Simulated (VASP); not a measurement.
## What a change does: single-point calculation on TiO

System: TiO (2 atoms in the cell).
Method of the first run: Kohn-Sham DFT of a periodic cell, PBEsol, VASP PAW PBE potentials, soft, no spin polarisation (VASP 6.6.1).

The structure derives from an entry of the Crystallography Open Database. 

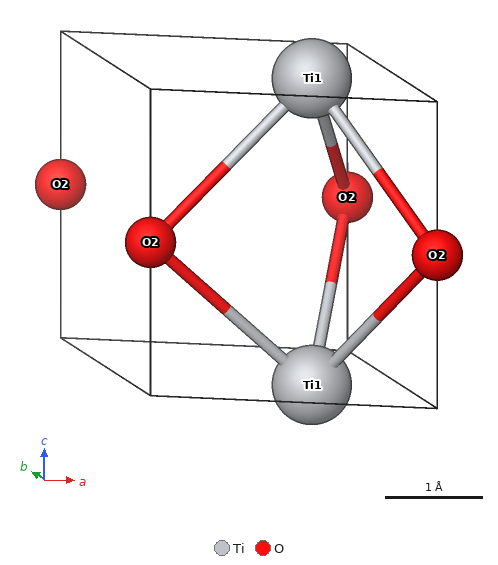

Fig. 1: The structure as given in the input (ball-and-stick view of the cell of the calculation, seen slightly off an axis; atoms are numbered from 1 in the order of the input).

INCAR, the first run:
```
SYSTEM = TiO
ALGO = Fast
EDIFF = 1E-7
ENCUT = 400
GGA = PS
ISIF = 2
ISMEAR = -1
LASPH = .True.
LCHARG = .False.
LREAL = .False.
LWAVE = .False.
NBANDS = 16
NELM = 100
PREC = Accurate
SIGMA = 0.01
```

KPOINTS, the first run:
```
k-points
0
Gamma
  10 10 8
  0 0 0
```

POSCAR, the first run:
```
TiO
1.0
    3.0310000000      0.0000000000      0.0000000000
   -1.5155000000      2.6249229989      0.0000000000
    0.0000000000      0.0000000000      3.2377000000
Ti O
1 1
Direct
    0.6666666667      0.3333333333      0.0000000000
    0.0000000000      0.0000000000      0.5000000000
```

Launched with:
```bash
cat potpaw_PBE.64/Ti_sv/POTCAR potpaw_PBE.64/O_s/POTCAR > POTCAR
mpirun -np 1 vasp_std > vasp.out
```

Hardware: 1 thread of Intel Xeon (Granite Rapids), 64 GiB of memory available, shared host.

OSZICAR and lines of OUTCAR (the first run):
```
N       E                     dE             d eps       ncg     rms          rms(c)
DAV:   1     0.142923047289E+03    0.14292E+03   -0.84168E+03  2240   0.114E+03
DAV:   2    -0.957142165156E+01   -0.15249E+03   -0.14757E+03  2384   0.341E+02
DAV:   3    -0.209116246724E+02   -0.11340E+02   -0.11294E+02  4016   0.848E+01
DAV:   4    -0.211112197673E+02   -0.19960E+00   -0.19950E+00  2432   0.103E+01
DAV:   5    -0.211139026550E+02   -0.26829E-02   -0.26829E-02  2832   0.109E+00    0.141E+01
RMM:   6    -0.181598271467E+02    0.29541E+01   -0.75890E+00  2614   0.253E+01    0.195E+01
RMM:   7    -0.175965176725E+02    0.56331E+00   -0.89333E-01  2721   0.908E+00    0.675E+00
RMM:   8    -0.175686754766E+02    0.27842E-01   -0.26699E-01  3061   0.401E+00    0.171E+00
RMM:   9    -0.175482049146E+02    0.20471E-01   -0.82525E-02  2944   0.307E+00    0.518E-01
RMM:  10    -0.175470268143E+02    0.11781E-02   -0.16220E-02  3302   0.105E+00    0.186E-01
RMM:  11    -0.175476892960E+02   -0.66248E-03   -0.46310E-03  3440   0.569E-01    0.104E-01
RMM:  12    -0.175478721056E+02   -0.18281E-03   -0.19639E-03  3347   0.294E-01    0.471E-02
RMM:  13    -0.175479429998E+02   -0.70894E-04   -0.65979E-04  3493   0.159E-01    0.583E-02
RMM:  14    -0.175479633044E+02   -0.20305E-04   -0.25464E-04  3549   0.802E-02    0.671E-02
RMM:  15    -0.175479692974E+02   -0.59930E-05   -0.86199E-05  3416   0.565E-02    0.606E-02
RMM:  16    -0.175479728679E+02   -0.35705E-05   -0.40804E-05  3331   0.323E-02    0.528E-02
RMM:  17    -0.175479757548E+02   -0.28870E-05   -0.16446E-05  3076   0.248E-02    0.385E-02
RMM:  18    -0.175479812012E+02   -0.54464E-05   -0.12542E-05  3001   0.255E-02    0.160E-02
RMM:  19    -0.175479822782E+02   -0.10769E-05   -0.39041E-06  2765   0.103E-02    0.143E-02
RMM:  20    -0.175479843131E+02   -0.20349E-05   -0.28430E-06  2637   0.101E-02    0.563E-03
RMM:  21    -0.175479862266E+02   -0.19135E-05   -0.16556E-06  2553   0.848E-03    0.193E-03
RMM:  22    -0.175479863170E+02   -0.90473E-07   -0.80901E-07  1981   0.309E-03
   1 F= -.17547986E+02 E0= -.17547963E+02  d E =-.473190E-04
[... from OUTCAR:]
  free energy    TOTEN  =       -17.54798632 eV
  energy without entropy =      -17.54793900  energy(sigma->0) =      -17.54796266
 E-fermi :   7.7247     XC(G=0): -11.5529     alpha+bet :-14.0366
  free  energy   TOTEN  =       -17.5479863170 eV
  energy  without entropy=      -17.5479389980  energy(sigma->0) =      -17.54796266
```

The input of the second run differs as follows (lines with − go, lines with + come):
```diff
-SIGMA = 0.01
+SIGMA = 0.15
```

Predict how the results change.

The energy of the second run (smearing taken to zero) is 5.0 meV per atom higher, which measures how much it depends on this numerical setting. The pressure goes from −40.50 to −40.21 GPa. The SCF takes 24 iterations against 22.

OSZICAR and lines of OUTCAR (the second run):
```
N       E                     dE             d eps       ncg     rms          rms(c)
DAV:   1     0.142881636792E+03    0.14288E+03   -0.84168E+03  2240   0.114E+03
DAV:   2    -0.958339075470E+01   -0.15247E+03   -0.14748E+03  2384   0.341E+02
DAV:   3    -0.209202213109E+02   -0.11337E+02   -0.11277E+02  4016   0.848E+01
DAV:   4    -0.211198899334E+02   -0.19967E+00   -0.19960E+00  2432   0.103E+01
DAV:   5    -0.211225730433E+02   -0.26831E-02   -0.26831E-02  2832   0.109E+00    0.142E+01
RMM:   6    -0.181812110622E+02    0.29414E+01   -0.76121E+00  2614   0.253E+01    0.196E+01
RMM:   7    -0.176104410118E+02    0.57077E+00   -0.90063E-01  2722   0.913E+00    0.675E+00
[...]
RMM:  16    -0.175615677111E+02   -0.37064E-05   -0.39234E-05  3262   0.306E-02    0.455E-02
RMM:  17    -0.175615704619E+02   -0.27508E-05   -0.15430E-05  3069   0.237E-02    0.332E-02
RMM:  18    -0.175615757697E+02   -0.53078E-05   -0.11967E-05  2996   0.246E-02    0.133E-02
RMM:  19    -0.175615770266E+02   -0.12569E-05   -0.37705E-06  2784   0.104E-02    0.100E-02
RMM:  20    -0.175615791092E+02   -0.20827E-05   -0.27201E-06  2632   0.962E-03    0.302E-03
RMM:  21    -0.175615801092E+02   -0.10000E-05   -0.13030E-06  2350   0.593E-03    0.161E-03
RMM:  22    -0.175615799883E+02    0.12091E-06   -0.78282E-07  1791   0.289E-03    0.146E-04
RMM:  23    -0.175615800887E+02   -0.10039E-06   -0.42292E-07  1476   0.197E-03    0.393E-04
RMM:  24    -0.175615801017E+02   -0.12975E-07   -0.29922E-07  1377   0.156E-03
   1 F= -.17561580E+02 E0= -.17537967E+02  d E =-.472256E-01
[... from OUTCAR:]
  free energy    TOTEN  =       -17.56158010 eV
  energy without entropy =      -17.51435448  energy(sigma->0) =      -17.53796729
 E-fermi :   7.5844     XC(G=0): -11.5518     alpha+bet :-14.0366
  free  energy   TOTEN  =       -17.5615801017 eV
  energy  without entropy=      -17.5143544797  energy(sigma->0) =      -17.53796729
```

The two runs side by side:

| quantity | the first run | the second run |
| --- | --- | --- |
| outcome | converged | converged |
| free energy per atom (eV) | −8.7740 | −8.7808 |
| energy per atom, smearing taken to zero (eV) | −8.7740 | −8.7690 |
| pressure (GPa) | −40.50 | −40.21 |
| largest force (eV/Å) | 0.000 | 0.000 |
| SCF iterations | 22 | 24 |
| irreducible k-points | 70 | 70 |
| plane waves at Γ | 480 | 480 |

For the first run: The cell is under a tension of 40 GPa at this level, so it is not at its volume of zero pressure. For the second run: The settings depart from the standard set-up of this series, which can bear on the numbers.

Time and hardware: of two timed runs behind this (PBEsol single point; inputs of 2 atoms), the shorter took 14 s of wall time and the longer 16 s, on one MPI rank of Intel Xeon 6975P-C (Granite Rapids). The machines were shared, so the times are rough.
